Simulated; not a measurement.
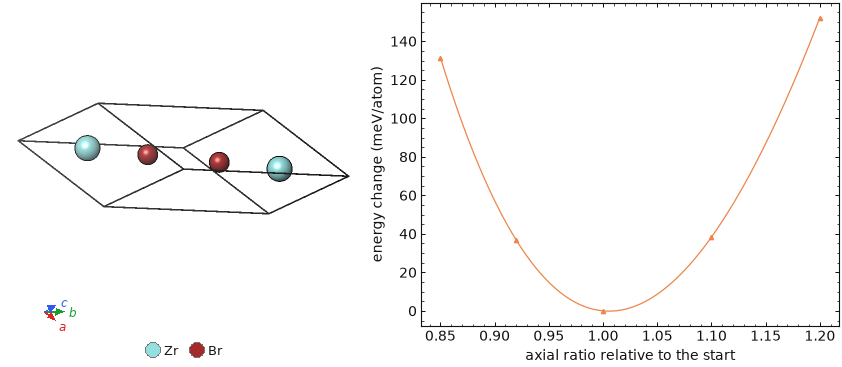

The picture above shows the energy change against relative axial ratio for ZrBr, space group R-3m (No. 166). The cell is drawn beside the plot.

Structure:
```yaml
crystal:
  lattice:
    - [1.75155, 1.01126, 9.35700]
    - [-1.75155, 1.01126, 9.35700]
    - [0.00000, -2.02252, 9.35700]
  atoms:
    - { symbol: Zr, position: [0.20920, 0.20920, 0.20920] }
    - { symbol: Zr, position: [0.79080, 0.79080, 0.79080] }
    - { symbol: Br, position: [0.39170, 0.39170, 0.39170] }
    - { symbol: Br, position: [0.60830, 0.60830, 0.60830] }
```

How it was computed, with an electronic-structure code: deformation of a crystal at fixed volume, lengths along the axis scaled against those across it, fractional coordinates fixed, by plane-wave density functional theory with PAW datasets, free energies less that of the undisturbed cell; scalar-relativistic. Level: PBEsol, no spin polarisation.

```
       setting                              value
   wave cutoff                             420 eV
        k mesh                           18×18×18
   occupations                           Gaussian
smearing width                            0.15 eV
       k shift             (0, 0, 0) (mesh steps)
         start                           as given
          path                              axial
axis direction  (0, 0, 1) (Cartesian unit vector)
```

Q: At which relative axial ratio is the energy change least?

A: The lowest computed point is at relative axial ratio 1.00 (0 meV/atom).

Caveats: reference crystal is not relaxed; the atomic fractions, and in a volume scan the shape, are frozen while scaling, which makes layered, chain and framework solids too stiff.

Run times: 5 of the runs behind this (PBEsol single point; inputs of 4 atoms) took 65 s to 2 min of wall time each (median 72 s), on one thread of Arm Neoverse V1. Launch command: `dft run input.yaml --threads 1 --pin off --max-ram 2560MiB --backend cpu --events-out ev --progress --plain --runs-dir out`. The hosts were shared, and the program was a development build.
